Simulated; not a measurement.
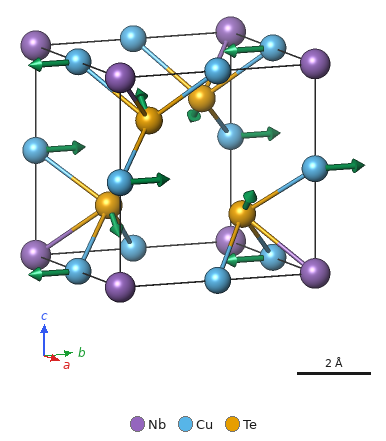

The lowest optical mode of crystalline NbCu$_{3}$Te$_{4}$, space group P-43m (No. 215), at the zone centre. The green arrows give the relative displacements of the atoms. Style: ball-and-stick. Shown: the cell of the calculation, slightly off an axis.

Theory: DFT PBEsol, scalar-relativistic, plane waves, PAW.

The input:
```yaml
crystal:
  lattice:
    - [5.856470979, 0.0, 0.0]
    - [0.0, 5.856470979, 0.0]
    - [0.0, 0.0, 5.856470979]
  atoms:
    - { symbol: Nb, position: [0.0, 0.0, 0.0] }
    - { symbol: Cu, position: [0.0, 0.0, 0.5] }
    - { symbol: Cu, position: [0.0, 0.5, 0.0] }
    - { symbol: Cu, position: [0.5, 0.0, 0.0] }
    - { symbol: Te, position: [0.7390227023, 0.7390227023, 0.2609772977] }
    - { symbol: Te, position: [0.7390227023, 0.2609772977, 0.7390227023] }
    - { symbol: Te, position: [0.2609772977, 0.7390227023, 0.7390227023] }
    - { symbol: Te, position: [0.2609772977, 0.2609772977, 0.2609772977] }
basis:
  ecutwfc: 420
kpoints:
  mp_grid: { grid: [6, 6, 6] }
hamiltonian:
  xc: pbesol
scf:
  occupations: { method: gaussian, width: 0.05 }
output:
  eigenvalues: true
phonons:
  method: fd
  supercell: [1, 1, 1]
  amplitude: 0.02
  eigenvectors: true
  dielectric: false
```

Run as
```bash
dft run input.yaml --threads 2 --pin off --max-ram 5120MiB --backend cpu --events-out ev --progress --plain --runs-dir out
```

Frequencies are those without the non-analytic (LO–TO) term.

Q: Is the structure stable against all modes at this point?

A: Yes: this softest mode has a real frequency, and so have all others here. That speaks for this wave vector alone: the rest of the zone wasn't checked in this run. This is the T₁ mode (triply degenerate; one member of the set is drawn) at 7.9 meV, the lowest optical level, silent by symmetry (neither infrared- nor Raman-active). The Nb atoms stay at rest; atoms of one kind move against one another, with no net shift of any sublattice; it mainly bends the Nb–Te, Cu–Te bonds; the kinetic energy is shared as Te 65 %, Cu 35 %.

Cost: the PBEsol phonon run behind this needed 5.5 min (wall time) on 2 threads of Arm Neoverse V2, with a peak memory of 1.5 GiB. The host was shared, so the time is rough. The program was a development build.
